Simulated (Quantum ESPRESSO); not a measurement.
## Run report: BAs, relaxation of cell and atoms (part 1 of 4)

BAs (2 atoms in the cell), computed with Kohn-Sham DFT of a periodic cell, PBE, SSSP 1.3 efficiency PBE, no spin polarisation (Quantum ESPRESSO 7.5).

The structure derives from an entry of the Crystallography Open Database.

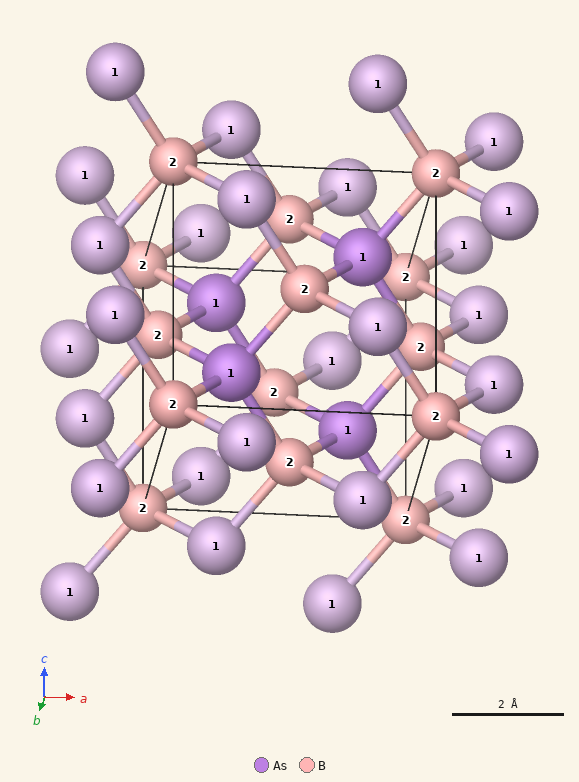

The input geometry (ball-and-stick view of the cell 4 times as large as that of the calculation, set on its symmetry axes, seen at an oblique angle; neighbours outside the cell are drawn fainter; atoms are numbered from 1 in the order of the input). An atom can appear more than once, as a periodic image. Near neighbours in the periodic cell (some may lie outside the picture): As has 4 B at 2.07 Å; B has 4 As at 2.07 Å.

### The input
```
&CONTROL
  calculation = 'vc-relax'
  prefix = 'pwscf'
  outdir = './tmp'
  pseudo_dir = './pseudo'
  tprnfor = .true.
  tstress = .true.
  disk_io = 'low'
  nstep = 40
  forc_conv_thr = 0.0004
  etot_conv_thr = 1d-05
/
&SYSTEM
  ibrav = 0
  nat = 2
  ntyp = 2
  ecutwfc = 63
  ecutrho = 506
  nbnd = 9
  occupations = 'smearing'
  smearing = 'fd'
  degauss = 0.00367493
/
&ELECTRONS
  conv_thr = 4d-10
  electron_maxstep = 120
  mixing_beta = 0.5
/
&IONS
  ion_dynamics = 'bfgs'
/
&CELL
  cell_dynamics = 'bfgs'
  press = 300
  press_conv_thr = 0.3
/
ATOMIC_SPECIES
As    74.9216 As.pbe-n-rrkjus_psl.0.2.UPF
B     10.8100 b_pbe_v1.4.uspp.F.UPF
CELL_PARAMETERS angstrom
   0.0000000000    2.3885000000    2.3885000000
   2.3885000000    0.0000000000    2.3885000000
   2.3885000000    2.3885000000    0.0000000000
ATOMIC_POSITIONS crystal
As     0.7500000000    0.7500000000    0.7500000000
B      0.0000000000    0.0000000000    0.0000000000
K_POINTS automatic
10 10 10 0 0 0
```

Hardware: 1 thread of Arm Neoverse V1, 24 GiB of memory available, shared host.

Run as:
```bash
OMP_NUM_THREADS=1 pw.x -in pw.in > pw.out
```

### The program's output
```
This program is part of the open-source Quantum ESPRESSO suite
     for quantum simulation of materials; please cite
         "P. Giannozzi et al., J. Phys.:Condens. Matter 21 395502 (2009);
         "P. Giannozzi et al., J. Phys.:Condens. Matter 29 465901 (2017);
         "P. Giannozzi et al., J. Chem. Phys. 152 154105 (2020);
          URL
     in publications or presentations arising from this work. More details at

     Message from routine setup:
     using ibrav=0 with symmetry is DISCOURAGED, use correct ibrav instead

     G-vector sticks info
     --------------------
     sticks:   dense  smooth     PW     G-vecs:    dense   smooth      PW
     Sum        1417     703    211                35557    12387    2109

     Using Slab Decomposition

     bravais-lattice index     =            0
     lattice parameter (alat)  =       6.3832  a.u.
     unit-cell volume          =     183.9087 (a.u.)^3
     number of atoms/cell      =            2
     number of atomic types    =            2
     number of electrons       =         8.00
     number of Kohn-Sham states=            9
     kinetic-energy cutoff     =      63.0000  Ry
     charge density cutoff     =     506.0000  Ry
     scf convergence threshold =      4.0E-10
     mixing beta               =       0.5000
     number of iterations used =            8  plain     mixing
     energy convergence thresh.=      1.0E-05
     force convergence thresh. =      4.0E-04
     press convergence thresh. =      3.0E-01
     Exchange-correlation=  SLA  PW   PBX  PBC
                           (   1   4   3   4   0   0   0)
     nstep                     =           40

     celldm(1)=   6.383210  celldm(2)=   0.000000  celldm(3)=   0.000000
     celldm(4)=   0.000000  celldm(5)=   0.000000  celldm(6)=   0.000000

     crystal axes: (cart. coord. in units of alat)
               a(1) = (   0.000000   0.707107   0.707107 )
               a(2) = (   0.707107   0.000000   0.707107 )
               a(3) = (   0.707107   0.707107   0.000000 )

     reciprocal axes: (cart. coord. in units 2 pi/alat)
               b(1) = ( -0.707107  0.707107  0.707107 )
               b(2) = (  0.707107 -0.707107  0.707107 )
               b(3) = (  0.707107  0.707107 -0.707107 )

     PseudoPot. # 1 for As read from file:
     As.pbe-n-rrkjus_psl.0.2.UPF
     Pseudo is Ultrasoft + core correction, Zval =  5.0
     Generated using "atomic" code by A. Dal Corso  v.5.0.99 svn rev. 10869
     Using radial grid of 1209 points,  4 beta functions with:
                l(1) =   0
                l(2) =   0
                l(3) =   1
                l(4) =   1
     Q(r) pseudized with 0 coefficients

     PseudoPot. # 2 for B  read from file:
     b_pbe_v1.4.uspp.F.UPF
     Pseudo is Ultrasoft + core correction, Zval =  3.0
     Generated by new atomic code, or converted to UPF format
     Using radial grid of  781 points,  4 beta functions with:
                l(1) =   0
                l(2) =   0
                l(3) =   1
                l(4) =   1
     Q(r) pseudized with  8 coefficients,  rinner =    1.100   1.100   1.100

     atomic species   valence    mass     pseudopotential
     As                5.00    74.92160     As( 1.00)
     B                 3.00    10.81000     B ( 1.00)

     24 Sym. Ops. (no inversion) found

   Cartesian axes

     site n.     atom                  positions (alat units)
         1        As     tau(   1) = (   1.0606602   1.0606602   1.0606602  )
         2        B      tau(   2) = (   0.0000000   0.0000000   0.0000000  )

     number of k points=    47  Fermi-Dirac smearing, width (Ry)=  0.0037
                       cart. coord. in units 2pi/alat
        k(    1) = (   0.0000000   0.0000000   0.0000000), wk =   0.0020000
        k(    2) = (   0.0707107   0.0707107  -0.0707107), wk =   0.0160000
        k(    3) = (   0.1414214   0.1414214  -0.1414214), wk =   0.0160000
        k(    4) = (   0.2121320   0.2121320  -0.2121320), wk =   0.0160000
        k(    5) = (   0.2828427   0.2828427  -0.2828427), wk =   0.0160000
        k(    6) = (  -0.3535534  -0.3535534   0.3535534), wk =   0.0080000
        k(    7) = (   0.1414214  -0.0000000   0.0000000), wk =   0.0120000
        k(    8) = (   0.2121320   0.0707107  -0.0707107), wk =   0.0480000
        k(    9) = (   0.2828427   0.1414214  -0.1414214), wk =   0.0480000
        k(   10) = (   0.3535534   0.2121320  -0.2121320), wk =   0.0480000
        k(   11) = (  -0.2828427  -0.4242641   0.4242641), wk =   0.0480000
        k(   12) = (  -0.2121320  -0.3535534   0.3535534), wk =   0.0480000
        k(   13) = (  -0.1414214  -0.2828427   0.2828427), wk =   0.0480000
        k(   14) = (  -0.0707107  -0.2121320   0.2121320), wk =   0.0480000
        k(   15) = (   0.0000000  -0.1414214   0.1414214), wk =   0.0240000
        k(   16) = (   0.2828427  -0.0000000   0.0000000), wk =   0.0120000
        k(   17) = (   0.3535534   0.0707107  -0.0707107), wk =   0.0480000
        k(   18) = (   0.4242641   0.1414214  -0.1414214), wk =   0.0480000
        k(   19) = (  -0.2121320  -0.4949747   0.4949747), wk =   0.0480000
        k(   20) = (  -0.1414214  -0.4242641   0.4242641), wk =   0.0480000
        k(   21) = (  -0.0707107  -0.3535534   0.3535534), wk =   0.0480000
        k(   22) = (   0.0000000  -0.2828427   0.2828427), wk =   0.0240000
        k(   23) = (   0.4242641   0.0000000  -0.0000000), wk =   0.0120000
        k(   24) = (   0.4949747   0.0707107  -0.0707107), wk =   0.0480000
        k(   25) = (  -0.1414214  -0.5656854   0.5656854), wk =   0.0480000
        k(   26) = (  -0.0707107  -0.4949747   0.4949747), wk =   0.0480000
        k(   27) = (  -0.0000000  -0.4242641   0.4242641), wk =   0.0240000
        k(   28) = (   0.5656854  -0.0000000   0.0000000), wk =   0.0120000
        k(   29) = (  -0.0707107  -0.6363961   0.6363961), wk =   0.0480000
        k(   30) = (   0.0000000  -0.5656854   0.5656854), wk =   0.0240000
        k(   31) = (  -0.7071068   0.0000000   0.0000000), wk =   0.0060000
        k(   32) = (   0.2828427   0.1414214   0.0000000), wk =   0.0480000
        k(   33) = (   0.3535534   0.2121320  -0.0707107), wk =   0.0960000
        k(   34) = (  -0.2828427  -0.4242641   0.5656854), wk =   0.0960000
        k(   35) = (  -0.2121320  -0.3535534   0.4949747), wk =   0.0480000
        k(   36) = (   0.4242641   0.1414214  -0.0000000), wk =   0.0480000
        k(   37) = (  -0.2121320  -0.4949747   0.6363961), wk =   0.0960000
        k(   38) = (  -0.1414214  -0.4242641   0.5656854), wk =   0.0960000
        k(   39) = (  -0.0707107  -0.3535534   0.4949747), wk =   0.0960000
        k(   40) = (   0.0000000  -0.2828427   0.4242641), wk =   0.0480000
        k(   41) = (  -0.1414214  -0.5656854   0.7071068), wk =   0.0480000
        k(   42) = (  -0.0707107  -0.4949747   0.6363961), wk =   0.0960000
        k(   43) = (   0.0000000  -0.4242641   0.5656854), wk =   0.0480000
        k(   44) = (  -0.7071068   0.1414214   0.0000000), wk =   0.0240000
        k(   45) = (  -0.1414214  -0.4242641   0.7071068), wk =   0.0480000
        k(   46) = (  -0.0707107  -0.3535534   0.6363961), wk =   0.0480000
        k(   47) = (  -0.7071068   0.2828427   0.0000000), wk =   0.0240000

     Dense  grid:    35557 G-vectors     FFT dimensions: (  45,  45,  45)

     Smooth grid:    12387 G-vectors     FFT dimensions: (  36,  36,  36)

     Initial potential from superposition of free atoms

     starting charge       7.9995, renormalised to       8.0000
     Starting wfcs are    8 randomized atomic wfcs +    1 random wfcs

     Self-consistent Calculation

     iteration #  1     ecut=    63.00 Ry     beta= 0.50
     Davidson diagonalization with overlap
     ethr =  1.00E-02,  avg # of iterations =  4.6

     total energy              =     -24.56610221 Ry
     estimated scf accuracy    <       0.15170215 Ry

     iteration #  2     ecut=    63.00 Ry     beta= 0.50
     Davidson diagonalization with overlap
     ethr =  1.90E-03,  avg # of iterations =  1.0

     total energy              =     -24.59365674 Ry
     estimated scf accuracy    <       0.01033150 Ry

     iteration #  3     ecut=    63.00 Ry     beta= 0.50
     Davidson diagonalization with overlap
     ethr =  1.29E-04,  avg # of iterations =  1.9

     total energy              =     -24.59430166 Ry
     estimated scf accuracy    <       0.00177702 Ry

     iteration #  4     ecut=    63.00 Ry     beta= 0.50
     Davidson diagonalization with overlap
     ethr =  2.22E-05,  avg # of iterations =  2.0

     total energy              =     -24.59439419 Ry
     estimated scf accuracy    <       0.00002586 Ry

     iteration #  5     ecut=    63.00 Ry     beta= 0.50
     Davidson diagonalization with overlap
     ethr =  3.23E-07,  avg # of iterations =  3.8

     total energy              =     -24.59440199 Ry
     estimated scf accuracy    <       0.00000521 Ry

     iteration #  6     ecut=    63.00 Ry     beta= 0.50
     Davidson diagonalization with overlap
     ethr =  6.51E-08,  avg # of iterations =  1.1

     total energy              =     -24.59440286 Ry
     estimated scf accuracy    <       0.00000005 Ry

     iteration #  7     ecut=    63.00 Ry     beta= 0.50
     Davidson diagonalization with overlap
     ethr =  6.44E-10,  avg # of iterations =  2.7

     total energy              =     -24.59440289 Ry
     estimated scf accuracy    <          9.1E-09 Ry

     iteration #  8     ecut=    63.00 Ry     beta= 0.50
     Davidson diagonalization with overlap
     ethr =  1.13E-10,  avg # of iterations =  1.2

     total energy              =     -24.59440289 Ry
     estimated scf accuracy    <          4.1E-10 Ry

     iteration #  9     ecut=    63.00 Ry     beta= 0.50
     Davidson diagonalization with overlap
     ethr =  5.18E-12,  avg # of iterations =  2.0

     End of self-consistent calculation

          k = 0.0000 0.0000 0.0000 (  1471 PWs)   bands (ev):

    -6.7420   8.6416   8.6416   8.6416  11.9473  11.9473  11.9473  13.4408
    18.4128

          k = 0.0707 0.0707-0.0707 (  1528 PWs)   bands (ev):

    -6.5781   7.2482   8.3424   8.3424  12.1034  12.3467  12.3467  14.3229
    19.0403

          k = 0.1414 0.1414-0.1414 (  1540 PWs)   bands (ev):

    -6.0947   4.8849   7.7732   7.7732  11.8941  13.0666  13.0666  15.9746
    20.0431

          k = 0.2121 0.2121-0.2121 (  1552 PWs)   bands (ev):

    -5.3287   2.5976   7.2713   7.2713  11.6179  13.4633  13.4633  17.2664
    20.1820

          k = 0.2828 0.2828-0.2828 (  1537 PWs)   bands (ev):

    -4.4140   0.7285   6.9504   6.9504  11.4294  13.4796  13.4796  17.6997
    20.8816

          k =-0.3536-0.3536 0.3536 (  1538 PWs)   bands (ev):

    -3.8814  -0.1276   6.8414   6.8414  11.3646  13.4370  13.4370  17.7094
    21.5315

          k = 0.1414-0.0000 0.0000 (  1523 PWs)   bands (ev):

    -6.5232   7.6494   7.8112   7.8112  11.4414  13.0256  13.0256  14.2150
    19.2583

          k = 0.2121 0.0707-0.0707 (  1535 PWs)   bands (ev):

    -6.1453   5.6482   7.1854   7.5366  11.5716  13.2577  13.9075  15.1772
    18.8255

          k = 0.2828 0.1414-0.1414 (  1553 PWs)   bands (ev):

    -5.4690   3.3788   6.7164   6.9542  11.9274  13.2846  14.4060  15.9387
    19.5252

          k = 0.3536 0.2121-0.2121 (  1559 PWs)   bands (ev):

    -4.5803   1.3738   6.3906   6.4872  11.9293  13.3615  14.3509  16.9575
    20.2483

          k =-0.2828-0.4243 0.4243 (  1543 PWs)   bands (ev):

    -3.8232   0.0946   5.9888   6.5154  11.9037  13.4002  14.0739  17.8599
    20.8680

          k =-0.2121-0.3536 0.3536 (  1541 PWs)   bands (ev):

    -4.0156   0.3944   5.8084   6.7870  11.9870  13.5740  13.8230  17.9135
    21.0115

          k =-0.1414-0.2828 0.2828 (  1551 PWs)   bands (ev):

    -4.8910   1.9989   5.8834   7.2614  12.1698  13.5585  13.8458  17.1069
    19.6801

          k =-0.0707-0.2121 0.2121 (  1541 PWs)   bands (ev):

    -5.7261   4.1170   6.2400   7.8524  12.3895  13.0495  13.7840  16.0706
    18.9254

          k = 0.0000-0.1414 0.1414 (  1538 PWs)   bands (ev):

    -6.3072   6.1952   7.0246   8.3464  12.3971  12.4185  13.1087  15.1839
    19.3856

          k = 0.2828-0.0000 0.0000 (  1535 PWs)   bands (ev):

    -5.8749   5.6512   6.5190   6.5190  10.6512  14.0570  15.0303  15.0303
    18.5438

          k = 0.3536 0.0707-0.0707 (  1551 PWs)   bands (ev):

    -5.2997   3.9884   5.9370   6.0213  10.8405  13.5722  15.5582  15.8462
    19.5250

          k = 0.4243 0.1414-0.1414 (  1567 PWs)   bands (ev):

    -4.4781   2.1204   5.1725   5.7838  11.2596  14.1394  15.5077  15.9788
    20.6895

          k =-0.2121-0.4950 0.4950 (  1559 PWs)   bands (ev):

    -3.6295   0.6572   4.5139   5.8315  11.4412  14.8287  15.6522  16.3525
    20.5985

          k =-0.1414-0.4243 0.4243 (  1555 PWs)   bands (ev):

    -3.4606   0.4148   4.1045   6.1540  11.7347  14.8526  15.1976  17.8450
    19.8590

          k =-0.0707-0.3536 0.3536 (  1554 PWs)   bands (ev):

    -4.1996   1.6130   4.0333   6.7035  12.1939  14.6325  14.9429  16.8896
    19.4791

          k = 0.0000-0.2828 0.2828 (  1554 PWs)   bands (ev):

    -5.0655   3.1799   4.5769   7.3620  12.6102  13.8065  14.7168  15.7876
    18.6505

          k = 0.4243 0.0000-0.0000 (  1556 PWs)   bands (ev):

    -4.8298   3.4376   5.4706   5.4706  10.0439  12.3395  17.1758  17.1758
    19.8287

          k = 0.4950 0.0707-0.0707 (  1561 PWs)   bands (ev):

    -4.1040   2.1962   4.6815   5.1773  10.3440  12.0702  17.5679  17.7956
    20.8798

          k =-0.1414-0.5657 0.5657 (  1554 PWs)   bands (ev):

    -3.2783   1.0414   3.6200   5.1784  10.6812  13.3633  17.4106  17.6250
    20.9676

          k =-0.0707-0.4950 0.4950 (  1555 PWs)   bands (ev):

    -2.8794   0.5917   2.8702   5.4719  11.0022  15.4220  17.0109  17.3926
    19.3770

          k =-0.0000-0.4243 0.4243 (  1546 PWs)   bands (ev):

    -3.3857   1.1562   2.8241   6.0172  11.5506  15.9951  16.3766  17.1809
    18.9898

          k = 0.5657-0.0000 0.0000 (  1584 PWs)   bands (ev):

    -3.4996   1.3355   4.8124   4.8124   9.8135  10.9012  19.1261  19.1261
    21.1453

          k =-0.0707-0.6364 0.6364 (  1567 PWs)   bands (ev):

    -2.8271   0.5389   4.0741   4.7410  10.1762  11.1380  19.3461  19.3723
    21.3559

          k = 0.0000-0.5657 0.5657 (  1554 PWs)   bands (ev):

    -2.5377   0.3853   3.0305   4.9706  10.4682  13.0665  18.5870  18.9111
    20.0958

          k =-0.7071 0.0000 0.0000 (  1588 PWs)   bands (ev):

    -2.5680   0.1335   4.5892   4.5892  10.0592  10.0824  20.0881  20.0881
    21.6974

          k = 0.2828 0.1414 0.0000 (  1549 PWs)   bands (ev):

    -5.6687   4.5628   5.7766   7.2712  11.7262  13.6850  14.8201  15.0647
    18.9845

          k = 0.3536 0.2121-0.0707 (  1555 PWs)   bands (ev):

    -4.9156   2.7424   5.0590   6.7258  12.2551  13.6923  14.9851  15.7318
    19.6898
```

The PBE cell relaxation behind this (2 atoms in its input) needed 41 s (wall time) on one thread of Arm Neoverse V1. The machine was shared, so the time is rough.
